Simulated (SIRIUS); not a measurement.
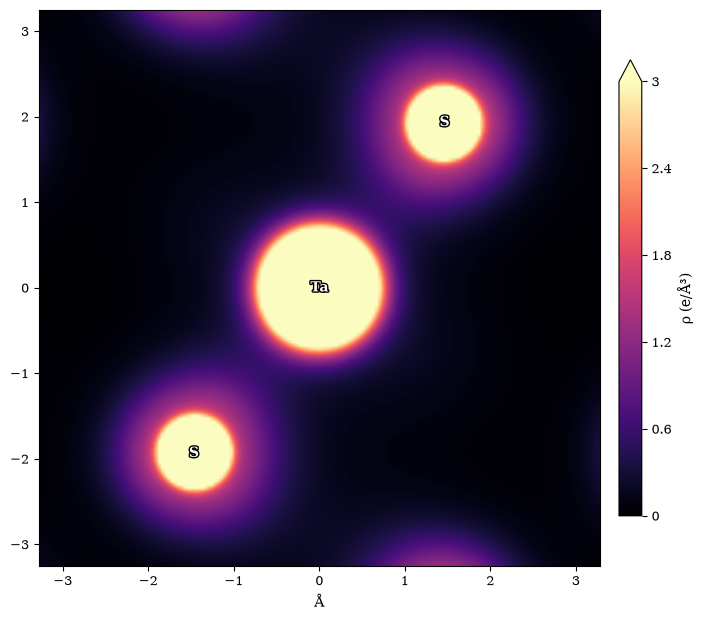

The picture shows: TaS2. Total electron density on the (110) plane of the conventional cell.

Space group P-3m1; not relaxed (largest force 1.0 eV/Å).

The calculation used Kohn-Sham DFT of a periodic cell, PBEsol, all-electron FP-LAPW (SIRIUS 7.12.0).

```
Ta S
1.0
     3.35000    0.00000    0.00000
    -1.67500    2.90119    0.00000
     0.00000    0.00000    5.86000
Ta S
1 2
Direct
  0.00000 0.00000 0.00000
  0.66667 0.33333 0.75000
  0.33333 0.66667 0.25000
```

> Describe what can be read from this map.

- The section cuts through Ta and S sites.
- Ta–S (2.43 Å): ρ is about 0.57 e/Å³ halfway.
- Between the atoms the lowest density in this plane is 0.01 e/Å³.

Time and hardware: a run of the PBEsol single point behind this (3 atoms in its input) took 4.3 min on one thread of Arm Neoverse V1. The host was shared, so the time is rough.
